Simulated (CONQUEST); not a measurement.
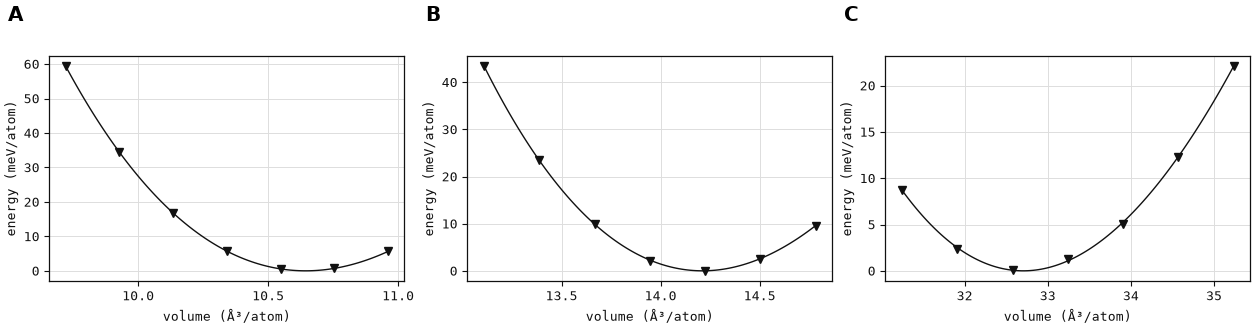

Each panel shows the energy against volume for one of these solids: SiC, P6_3mc (No. 186); Y, Fm-3m (No. 225); YC₂, I4/mmm (No. 139).

Computed with CONQUEST 1.3: DFT in numerical atomic orbitals with pseudopotentials, no spin polarisation; energies at scaled volumes of the given cell, shape and fractions fixed, counted from the fit's minimum, third-order Birch-Murnaghan fit. Level: PBE.

### Match the panels to the solids.

A is SiC (energy from 0.61 meV/atom to 59.43 meV/atom, V0 10.64 Å³/atom, B0 201 GPa); B is YC₂ (energy from 0.05 meV/atom to 43.45 meV/atom, V0 14.21 Å³/atom, B0 143 GPa); C is Y (energy from 0.08 meV/atom to 22.12 meV/atom, V0 32.7 Å³/atom, B0 40.2 GPa).

For SiC, limits of the calculation: the atomic fractions, and in a volume scan the shape, are frozen while scaling, which makes layered, chain and framework solids too stiff.

For YC₂, limits of the calculation: the atomic fractions, and in a volume scan the shape, are frozen while scaling, which makes layered, chain and framework solids too stiff.

Cost: 3 timed runs behind this (PBE equation of state) needed 3 to 12 min of wall time each, on one thread of AMD EPYC 7B13 (Zen 3) or AMD EPYC 9R45 (Zen 5). The hosts were shared with other jobs, which can slow a run.
